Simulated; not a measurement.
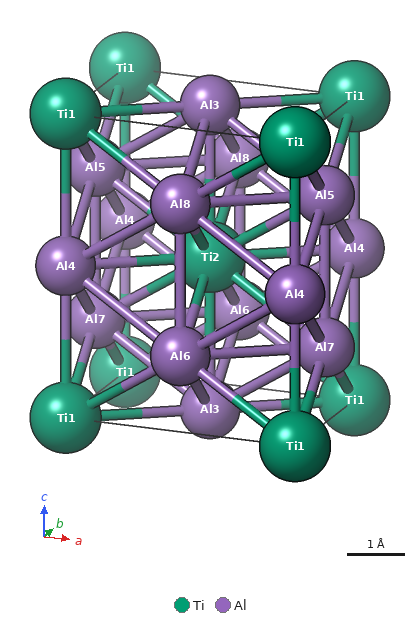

*The input geometry (ball-and-stick view of the cell of the calculation, seen slightly off an axis; atoms are numbered from 1 in the order of the input). An atom can appear more than once, as a periodic image.*

Geometry relaxation, with input and output: TiAl3

- system: TiAl3 (I4/mmm, 8 atoms in the cell)
- method: DFT r2SCAN, scalar-relativistic, plane waves, PAW, no spin polarisation

The structure derives from a Materials Project entry. It belongs to a series of runs on one base structure; here: 0 of 6 Al sites taken by In, cell and atoms relaxed. Figures and captions count atoms from 1; the log counts them from 0 in places.

**The program's output**
```
Engine: dft, x86_64-unknown-linux-gnu
Pseudopotentials: kind: paw
Pseudopotential: Ti, paw, valence charge 12, recommended cutoff 500 eV (meta_gga), Ti.paw
Pseudopotential: Al, paw, valence charge 3, recommended cutoff 500 eV (meta_gga), Al.paw
Functional definition: r2SCAN
  parameter k0 = 0.174
  parameter k1 = 0.065
  parameter a1 = 4.9479
  exchange = r2scan_x(k0 = k0, k1 = k1, a1 = a1)
  correlation = r2scan_c
Crystal: 8 atoms, lattice volume = 125.229 Å³
Basis set: ecut = 500 eV, 3137 PW (Γ), exchange–correlation on 160×160×160 points (64 copies of the dense FFT grid, shifted against one another)
Bands: 29, of which v1, the nominal top of the filled ones, is band 21 counted from 1 (20 counted from 0)
Symmetry: 16 space group operations
Space group: I4/mmm (ITA 139), of the structure as read, at distance tolerance 5.0e-5 Å
k-points: 84 of 384
Non-local potential: Ti, projectors of the file, l = 0: 3, l = 1: 2, l = 2: 3, l = 3: 1
Non-local potential: Al, projectors of the file, l = 0: 2, l = 1: 2, l = 2: 1
PAW form: soft (Blöchl's): semilocal exchange-correlation on the pseudo side does not see the compensation charge
PAW frozen core: Ti, regenerated for the run's functional (the file was generated under x = pbe(κ = 0.804, μ = 0.2195149727645171), c = pbe(β = 0.06672455060314922))
PAW frozen core: Al, regenerated for the run's functional (the file was generated under x = pbe(κ = 0.804, μ = 0.2195149727645171), c = pbe(β = 0.06672455060314922))
PAW one-centre angular grid: Ti, 590 points (default); XC on 160 Gauss nodes
PAW one-centre angular grid: Al, 302 points (default); XC on 160 Gauss nodes
Initial density: superposition of atomic densities (neutral atoms: chi_scale 0, normalization atom), corrected by the library's trained network
Initial wavefunctions: pseudopotential atomic-orbital guess
Functional: x = r2scan, c = r2scan; τ floored in thin density (d = 2e-4 eV/Å³)
SCF iter   1: F=—  HF=-8254.632856 eV  |F-HF|=—  |Δ(HF+E_count)|=         —  Δρ=1.25e-2  dr2=2.62e-1  dr2_τ=5.53e-2  ethr=1.77e-3  ⟨swp⟩=6.5  Hψ=12098  notcnv=0  defer=1
preconditioner: auto → Kerker (q_TF=auto, 2.274 Å⁻¹)  [metal: Δε(μ)=0.013 eV  Ē_g=5.809 eV  σ=0.100 eV  W_gap=0.07  n_scr=20 (ndim 8)  ℏωp=16.9 eV  f_vac=0.000  D(μ)=2.23/eV (n_scr^D=8)]
SCF iter   2: F=—  HF=-8254.710047 eV  |F-HF|=—  |Δ(HF+E_count)|=   7.72e-2  Δρ=4.74e-3  dr2=3.32e-2  dr2_τ=6.67e-3  ethr=6.23e-4  ⟨swp⟩=2.8  Hψ=5366  notcnv=0  defer=152
SCF iter   3: F=—  HF=-8254.708532 eV  |F-HF|=—  |Δ(HF+E_count)|=   1.52e-3  Δρ=2.35e-3  dr2=6.37e-3  dr2_τ=1.55e-4  ethr=7.90e-5  ⟨swp⟩=2.0  Hψ=3306  notcnv=0  defer=152
SCF iter   4: F=—  HF=-8254.708545 eV  |F-HF|=—  |Δ(HF+E_count)|=   1.29e-5  Δρ=2.55e-4  dr2=9.38e-5  dr2_τ=5.54e-6  ethr=1.52e-5  ⟨swp⟩=2.9  Hψ=3854  notcnv=0  defer=152
SCF iter   5: F=—  HF=-8254.708589 eV  |F-HF|=—  |Δ(HF+E_count)|=   4.47e-5  Δρ=1.05e-4  dr2=1.68e-5  dr2_τ=7.75e-7  ethr=2.23e-7  ⟨swp⟩=2.2  Hψ=3480  notcnv=0  defer=152
SCF iter   6: F=—  HF=-8254.708586 eV  |F-HF|=—  |Δ(HF+E_count)|=   3.35e-6  Δρ=2.89e-5  dr2=1.57e-6  dr2_τ=3.76e-8  ethr=4.00e-8  ⟨swp⟩=1.1  Hψ=2363  notcnv=0  defer=152
SCF iter   7: F=-8254.708586 eV  HF=-8254.708586 eV  |F-HF|=7.06e-9  |Δ(HF+E_count)|=   2.20e-7  Δρ=3.91e-6  dr2=2.26e-8  dr2_τ=8.31e-10  ethr=2.38e-10  ⟨swp⟩=11.5  Hψ=15261  notcnv=0
SCF 1 converged in 7 iterations: F = -8254.708586 eV  dr2 = 2.26e-8
  greatest PAW one-centre occupation: 1.001 electrons in one spin orbital (limit 2), on the Ti atom at site 1 (counted from 0), in its partial waves of l = 1
relax step   1: F+E_penalty+E_count = -8254.70858568 eV  Δ(F+E_penalty+E_count) = +0.000e0 eV  max|allowed force component| = 3.383e-17 eV/Å  Δτ_max = 0.0000 Å  P = -0.056 GPa  Ω = 125.229 Å³  (7 SCF iters, dr2 threshold 1.00e-7 eV, accepted)
Initial density: handed on by an earlier stage of this run
Initial wavefunctions: pseudopotential atomic-orbital guess (no wavefunctions were taken with the density)
iter 1 solved again at ethr=4.10e-7 eV; its pass at ethr=3.10e-3 eV (dr2=1.72e-4 eV) is discarded
SCF iter   1: F=—  HF=-8254.708585 eV  |F-HF|=—  |Δ(HF+E_count)|=         —  Δρ=3.81e-6  dr2=2.13e-8  dr2_τ=7.09e-10  ethr=4.10e-7  ⟨swp⟩=2.5  Hψ=17059  notcnv=0
eigensolver tolerance schedule: the retry pair's looser diagonalisation over-reported the residual by 8093.42 of it (diagonalisation noise at an unbounded share of the residual, at the tolerance the schedule requests for it); recorded, not acted on — ethr = c·dr2/N_el stays at c = 1.0e-1
preconditioner: auto → Kerker (q_TF=auto, 2.274 Å⁻¹)  [metal: Δε(μ)=0.027 eV  Ē_g=5.709 eV  σ=0.100 eV  W_gap=0.15  n_scr=20 (ndim 8)  ℏωp=16.9 eV  f_vac=0.000  D(μ)=2.34/eV (n_scr^D=16)]
SCF iter   2: F=—  HF=-8254.708586 eV  |F-HF|=—  |Δ(HF+E_count)|=   5.43e-7  Δρ=2.05e-6  dr2=7.12e-9  dr2_τ=1.61e-10  ethr=5.06e-11  ⟨swp⟩=2.6  Hψ=3641  notcnv=0
SCF iter   3: F=—  HF=-8254.708586 eV  |F-HF|=—  |Δ(HF+E_count)|=  6.33e-10  Δρ=1.32e-6  dr2=2.65e-9  dr2_τ=3.08e-11  ethr=1.70e-11  ⟨swp⟩=1.4  Hψ=2657  notcnv=0
SCF iter   4: F=-8254.708586 eV  HF=-8254.708586 eV  |F-HF|=5.82e-11  |Δ(HF+E_count)|=  4.24e-10  Δρ=2.23e-7  dr2=8.02e-11  dr2_τ=4.32e-12  ethr=1.71e-12  ⟨swp⟩=4.9  Hψ=11757  notcnv=0
SCF 2 converged in 4 iterations: F = -8254.708586 eV  dr2 = 8.02e-11
relax step   2: F+E_penalty+E_count = -8254.70858569 eV  Δ(F+E_penalty+E_count) = -8.285e-9 eV  max|allowed force component| = 2.168e-17 eV/Å  Δτ_max = 0.0000 Å  P = -0.056 GPa  Ω = 125.229 Å³  stress off target by 1.18e-1 GPa  SCF on the basis re-selected at this cell (its energy is not comparable with the rows above)  (4 SCF iters)
```

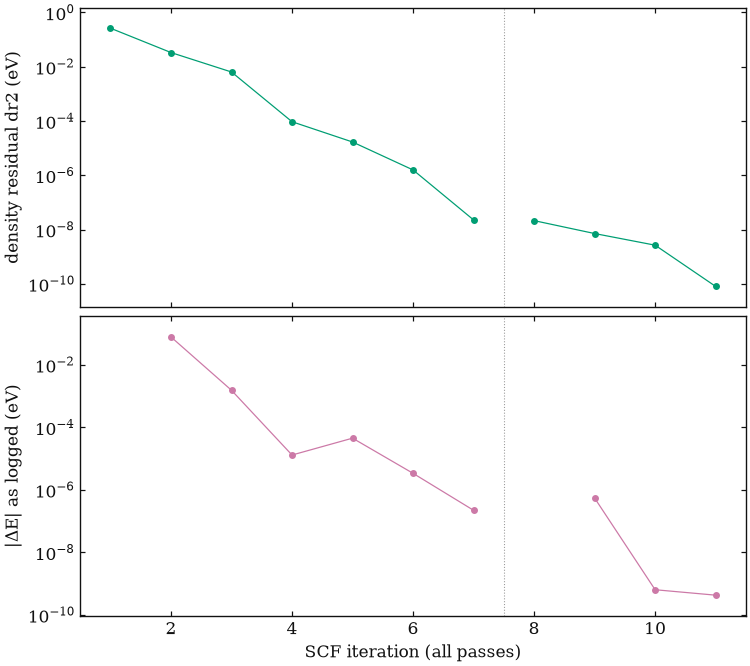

*Convergence of the self-consistent field: density residual dr2 and size of the energy change against the SCF iteration. The dotted lines part the SCF passes of the relaxation: geometry steps, rejected trials and re-solves on a re-selected basis.*

The passes take 7 and 4 iterations.

```
basis re-selected at this cell: Δ(F+E_penalty+E_count) = -8.285e-9 eV, ΔP = +0.000 GPa vs the last step (what re-selecting the basis moved, of the pressure what is left beyond the Pulay correction that the steps carried, after the strain that the cell walked since its last selection, with what the two solves' SCF thresholds leave and, on support functions, any second-order correction that the steps lacked; it is no measure of the basis error at this ecutwfc). This SCF's stress stands 1.18e-1 GPa from its target on what of the cell is left free (relax.cell.stress_tol is 1.50e-1 GPa) and its largest allowed force component is 2.17e-17 eV/Å (relax.f_tol is 1.50e-2 eV/Å): within both
SCF converged after 4 iterations
Free energy (F): -8254.708586 eV
Harris-Foulkes:  -8254.708586 eV  (|F-HF|=5.82e-11)
Internal energy: -8254.696902 eV  (E = F + TS)
E sigma→0 (E₀):  -8254.702744 eV
Entropy (-TS):   -0.011684 eV (-1.461 meV/atom)
Fermi energy:    9.701084 eV
--- Per-component energies (eV) ---
  E_band       = -332.291605
  E_kinetic    = 690.067586
  E_local      = -2368.009011  (includes V_loc(G=0)·N_el)
  E_nonlocal   = 75.292636
  E_hartree    = 1042.488888
  E_xc         = -409.495192
  E_vxc        = -456.684813  (∫ρ·V_xc dr)
  E_paw        = -4954.326639  (= ΣΔE_a)
  E_vpaw       = -383.416354  (= ΣTr[D̂ρ^β])
  E_aug_tail   = 0.000187  (compensation charges beyond the density's cutoff)
  E_vtau       = 25.479863  (kinetic-family band-sum trace: ∫τ·v_τ [+ j·A + Jᵃ·Aᵃ] dr)
  E_ewald      = -2329.847794
  E_core_change = -0.867563  (= ΣΔE_core)
  E_smearing   = -0.011684  (= −TS)
  E_closure    = 0.000000  (closes the sum)
  Σ components = -8254.708586   (vs F -8254.708586, Δ=0.00e0)
--- Forces (eV/Å), atoms counted from 1 ---
  atom   1  Ti     0.00000000     0.00000000    -0.00000000
  atom   2  Ti    -0.00000000     0.00000000    -0.00000000
  atom   3  Al     0.00000000     0.00000000    -0.00000000
  atom   4  Al    -0.00000000     0.00000000     0.00000000
  atom   5  Al     0.00000000    -0.00000000     0.00000000
  atom   6  Al     0.00000000     0.00000000     0.00000000
  atom   7  Al     0.00000000     0.00000000     0.00000000
  atom   8  Al    -0.00000000     0.00000000     0.00000000
  max |Σ_I F_I| component: 4.86e-17 eV/Å
--- Stress (GPa, compression-positive) ---
       -0.025434       0.060453       0.000000
        0.060453      -0.025434       0.000000
        0.000000      -0.000000      -0.117559
  P = ⅓ Tr σ = -0.0561 GPa (-0.561 kbar)
--- Band table (eV; the first three rows and the last of 84) ---
  k-point 0: bands = ["-49.1432", "-49.1404", "-24.4270", "-24.4242", "-24.4006", "-24.3987", "-24.3303", "-24.3261", "-1.0501", "3.4786", "4.2994", "5.1391", "5.5714", "6.6740", "6.7292", "6.8050", "7.3483", "8.2324", "8.3799", "8.3804", "8.6418", "10.5568", "11.4556", "11.4580", "11.6391", "11.8871", "11.9227", "12.4746", "12.5763"]
  k-point 1: bands = ["-49.1430", "-49.1406", "-24.4255", "-24.4225", "-24.4027", "-24.4004", "-24.3301", "-24.3264", "-0.8965", "2.4853", "5.2528", "5.2727", "5.6476", "6.7272", "6.7368", "6.8566", "7.6149", "7.9574", "8.0434", "8.3338", "8.5722", "9.8944", "11.2934", "11.6526", "11.6895", "11.7438", "11.9686", "12.3753", "12.6767"]
  k-point 2: bands = ["-49.1425", "-49.1411", "-24.4212", "-24.4179", "-24.4080", "-24.4051", "-24.3293", "-24.3271", "-0.4412", "1.2958", "5.6673", "5.8636", "6.3491", "6.4990", "6.9256", "7.1171", "7.1945", "7.6402", "8.0394", "8.2683", "8.4199", "8.7621", "11.1392", "11.6871", "11.8946", "11.9844", "12.0724", "12.1302", "12.6887"]
  k-point 83: bands = ["-49.1417", "-49.1417", "-24.4145", "-24.4145", "-24.4121", "-24.4121", "-24.3299", "-24.3299", "1.8584", "1.8584", "2.8370", "2.8370", "5.3113", "5.3113", "5.6676", "5.6676", "9.4011", "9.4011", "9.4285", "9.4285", "10.0259", "10.0259", "10.8785", "10.8785", "11.5170", "11.5170", "12.2304", "12.2304", "15.0228"]
--- Relaxed structure (1 steps of the walk, 1 accepted, 1 SCFs on fresh bases) ---
  F+E_penalty+E_count = -8254.70858569 eV   max|allowed force component| = 2.168e-17 eV/Å   (the final SCF, on the basis selected at the relaxed cell)
  cell:  # Å, volume = 125.2287 Å³
    - [1.9120003555, 1.9120003555, -4.2819150373]
    - [1.9120003555, 1.9120003555, 4.2819150373]
    - [3.8240007109, -3.8240007109, 0.0]
  atoms:
    - { symbol: Ti, position: [0.0, 0.0, 0.0] }
    - { symbol: Ti, position: [0.49999999999999994, 0.49999999999999994, 0.5] }
    - { symbol: Al, position: [0.49999999999999994, 0.49999999999999994, 0.0] }
    - { symbol: Al, position: [0.0, 0.0, 0.5] }
    - { symbol: Al, position: [0.0, 0.49999999999999994, 0.75] }
    - { symbol: Al, position: [0.49999999999999994, 0.0, 0.25] }
    - { symbol: Al, position: [0.0, 0.49999999999999994, 0.25] }
    - { symbol: Al, position: [0.49999999999999994, 0.0, 0.75] }
```

**Trajectory as extended XYZ (Å, eV, eV/Å), 2 frames, from step=1 to step=2**
```
8
Lattice="1.9120 1.9120 -4.2819 1.9120 1.9120 4.2819 3.8240 -3.8240 0.0000" Properties=species:S:1:pos:R:3:forces:R:3 step=1 energy=-8254.70859 pressure_GPa=-0.06
Ti    0.0000    0.0000    0.0000    0.0000   0.0000   0.0000
Ti    3.8240    0.0000    0.0000    0.0000   0.0000   0.0000
Al    1.9120    1.9120    0.0000    0.0000   0.0000   0.0000
Al    1.9120   -1.9120    0.0000    0.0000   0.0000   0.0000
Al    3.8240   -1.9120    2.1410    0.0000   0.0000   0.0000
Al    1.9120    0.0000   -2.1410    0.0000   0.0000   0.0000
Al    1.9120    0.0000    2.1410    0.0000   0.0000   0.0000
Al    3.8240   -1.9120   -2.1410    0.0000   0.0000   0.0000
8
Lattice="1.9120 1.9120 -4.2819 1.9120 1.9120 4.2819 3.8240 -3.8240 0.0000" Properties=species:S:1:pos:R:3:forces:R:3 step=2 energy=-8254.70859 pressure_GPa=-0.06
Ti    0.0000    0.0000    0.0000    0.0000   0.0000   0.0000
Ti    3.8240    0.0000    0.0000    0.0000   0.0000   0.0000
Al    1.9120    1.9120    0.0000    0.0000   0.0000   0.0000
Al    1.9120   -1.9120    0.0000    0.0000   0.0000   0.0000
Al    3.8240   -1.9120    2.1410    0.0000   0.0000   0.0000
Al    1.9120    0.0000   -2.1410    0.0000   0.0000   0.0000
Al    1.9120    0.0000    2.1410    0.0000   0.0000   0.0000
Al    3.8240   -1.9120   -2.1410    0.0000   0.0000   0.0000
```

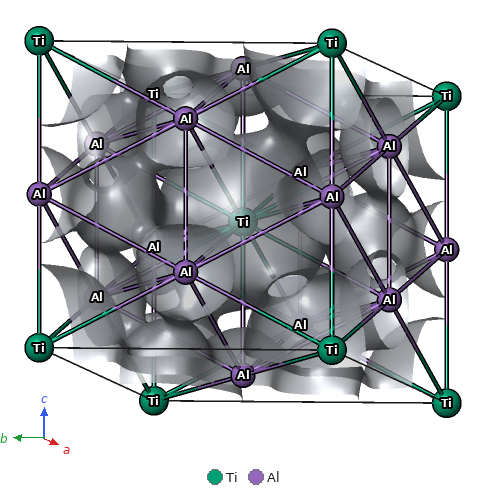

*Isosurface of the ELF at 0.5 (grey), seen at an oblique angle. Core shells and regions of very low density are left out. Sticks mark near contacts. The outline is the calculation cell.*

Profiles from the grid: Al–Al (2.70 Å): the ELF peaks at about 0.70 between the atoms. In a PAW calculation such maps are meaningful between the atoms, not at the nuclei.

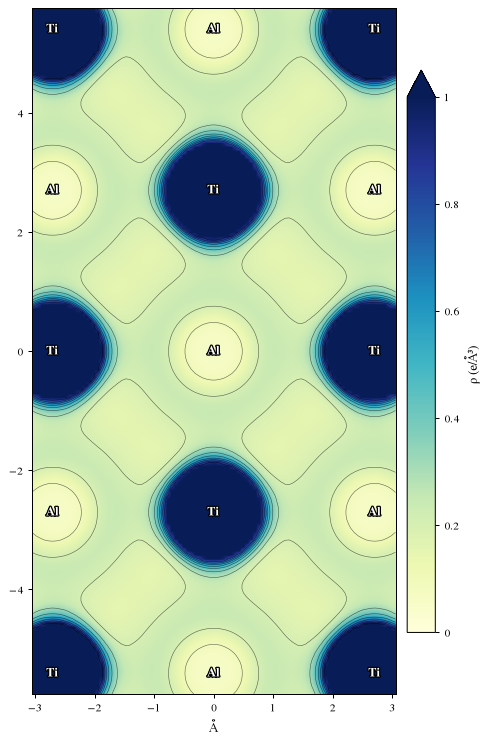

*Valence electron density on the (11̄0) plane of the calculation cell.*

Ti–Al (2.70 Å): ρ at the midpoint is about 0.23 e/Å³. Away from the nuclei the density in this plane falls to 0.15 e/Å³ at its lowest.

This output came from the following input.

**The input**
```yaml
crystal:
  lattice:
    - [1.9120003555, 1.9120003555, -4.2819150373]
    - [1.9120003555, 1.9120003555, 4.2819150373]
    - [3.8240007109, -3.8240007109, 0.0]
  atoms:
    - { symbol: Ti, position: [0.0, 0.0, 0.0] }
    - { symbol: Ti, position: [0.5, 0.5, 0.5] }
    - { symbol: Al, position: [0.5, 0.5, 0.0] }
    - { symbol: Al, position: [0.0, 0.0, 0.5] }
    - { symbol: Al, position: [0.0, 0.5, 0.75] }
    - { symbol: Al, position: [0.5, 0.0, 0.25] }
    - { symbol: Al, position: [0.0, 0.5, 0.25] }
    - { symbol: Al, position: [0.5, 0.0, 0.75] }
basis:
  ecutwfc: 500
kpoints:
  mp_grid: { grid: [8, 8, 6] }
hamiltonian:
  xc: r2scan
scf:
  occupations: { method: gaussian, width: 0.1 }
output:
  forces: true
  stress: true
  eigenvalues: true
  write_density: true
  write_potential: true
  elf: true
  volumetric_format: npy
relax:
  adjacent_minimum: "off"
  f_tol: 0.015
  max_steps: 60
  cell: { stress_tol: 0.15 }
```

Run as:
```bash
dft run input.yaml --threads 1 --pin off --max-ram 2560MiB --backend cpu --events-out ev --progress --plain --runs-dir out
```

**Key numbers**

| quantity | value |
| --- | --- |
| outcome | converged |
| space group (tolerance 0.01 Å) | I4/mmm (139) |
| electrons treated | 42 |
| free energy | −8254.7086 eV |
| Fermi energy | 9.701 eV |
| gap on the k-point mesh | none (metallic) |
| pressure | −0.06 GPa |
| final volume | 125.23 Å³ |
| largest force (length of the vector) at the end | under 0.001 eV/Å |
| final cell | a = 5.064 Å, b = 5.064 Å, c = 5.408 Å, α = 90.00°, β = 90.00°, γ = 115.46° |
| hardware | 1 thread of Intel Xeon @ 2.50GHz (Skylake/Cascade Lake), 192 GiB of memory available, shared host |
| wall time | 1.8 min |
| peak memory | 0.9 GiB |
